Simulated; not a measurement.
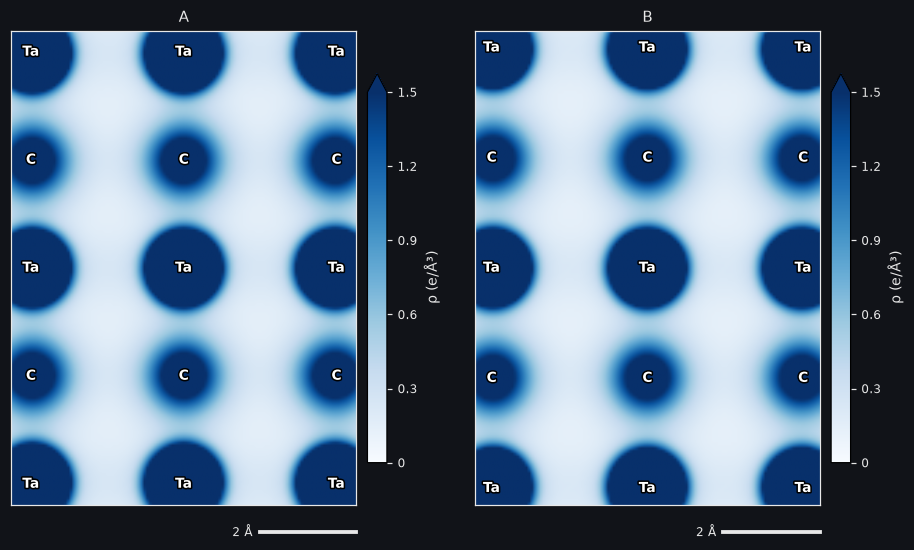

TaC. The valence electron density of two cells that differ in size, on the (011̄) plane of each (indices in the axes of the calculation cell), at one length scale and on one colour scale; one has 11.1 and the other 11.8 Å³ an atom.

All numbers below come from DFT r2SCAN, scalar-relativistic, plane waves, PAW.

The density is the valence pseudo-density of a PAW calculation; it isn't the true density close to the nuclei.

Question: Which panel shows the smaller cell, and what does the compression change?

Answer: Panel A is the smaller cell, by 6 % in volume. From the larger cell to the smaller, the shortest Ta–C contact goes from 2.27 to 2.23 Å, and the density at its midpoint from 0.52 to 0.56 e/Å³; the pressure goes from −18 to 0.0 GPa.

Timing: of two timed runs behind this (r2SCAN single point), the shorter needed 10 s of wall time and the longer 48 s, on one thread of Intel Xeon Platinum 8488C (Sapphire Rapids). Shared hosts; development build.
